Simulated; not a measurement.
## Electronic structure of NbH₂ in real space

```
Nb H
1.0
     4.59183    0.00000    0.00000
     0.00000    4.59183    0.00000
     0.00000    0.00000    4.59183
Nb H
4 8
Direct
  0.00000 0.00000 0.00000
  0.50000 0.50000 0.00000
  0.50000 0.00000 0.50000
  0.00000 0.50000 0.50000
  0.25000 0.25000 0.25000
  0.75000 0.75000 0.25000
  0.75000 0.25000 0.75000
  0.25000 0.75000 0.75000
  0.75000 0.25000 0.25000
  0.25000 0.75000 0.25000
  0.25000 0.25000 0.75000
  0.75000 0.75000 0.75000
```

Space group Fm-3m; changed on purpose from its base cell (volume × 1.03); computed pressure about −5 GPa in this cell; computed without spin polarisation.

All numbers below come from DFT r2SCAN, scalar-relativistic, plane waves, PAW.

The density is the valence pseudo-density of a PAW calculation; it isn't the true density close to the nuclei.

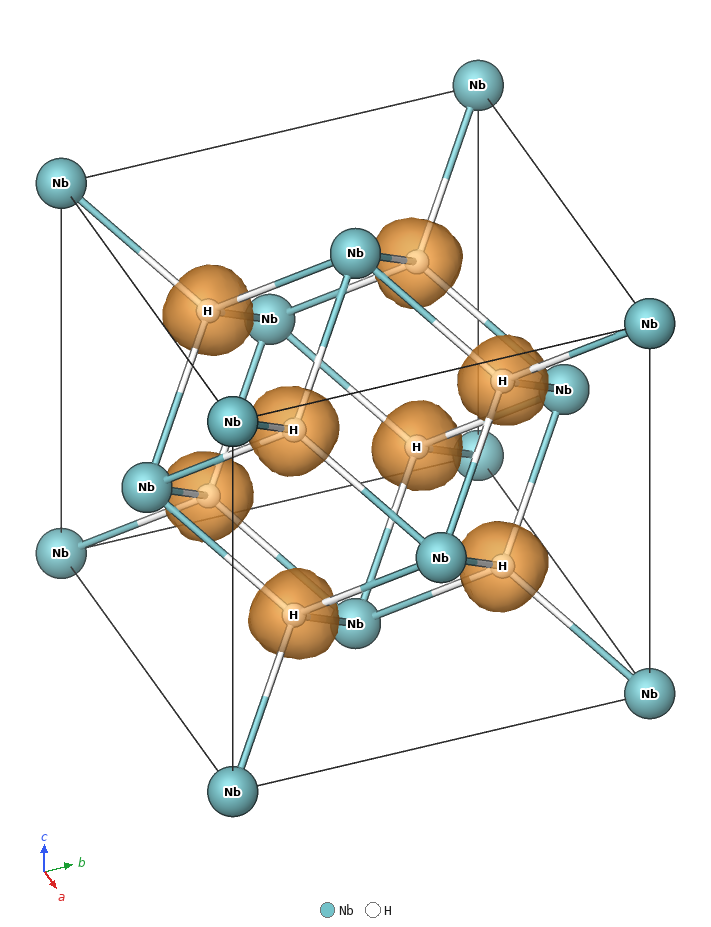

Figure 1. Isosurface of the ELF at 0.9 (orange), seen at an oblique angle. Core shells and regions of very low density are left out. Sticks mark near contacts.

Q: Describe the localisation domains.

A: The ELF exceeds this value in eight regions around hydrogen nuclei, counted in one cell of 12 atoms. Regions shared between cells count once. Along the contacts the grid gives the following. Nb–H (1.99 Å): the ELF climbs to about 1 towards the hydrogen.

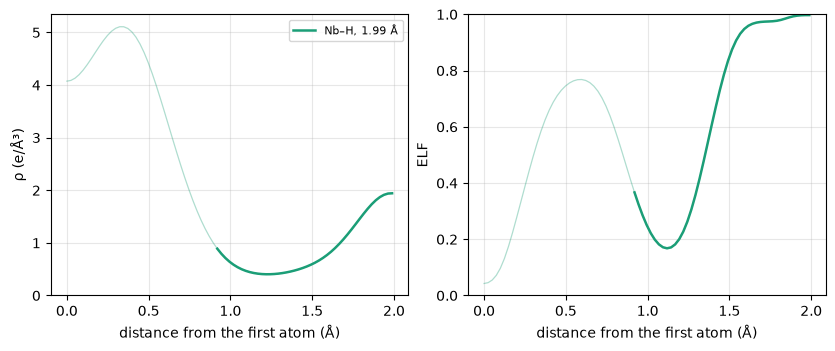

Figure 2. Valence charge density (pseudo) and ELF along straight lines between neighbouring atoms. Thin, pale parts lie inside the atomic spheres.

Q: What can be read from the curves?

A: Nb–H (1.99 Å): the density is about 0.64 e/Å³ at the midpoint; the ELF climbs to about 1 towards the hydrogen.

Q: Does the calculation make it a metal, or give it a gap?

A: It has no gap at the Fermi level at this level of theory.

Cost: the r2SCAN single point behind this (3 atoms in its input) took 11 s of wall time on one thread (processor not recorded). The command was `dft run input.yaml --threads 1 --pin off --max-ram 2560MiB --backend cpu --events-out ev --progress --plain --runs-dir out`. The program was a development build.
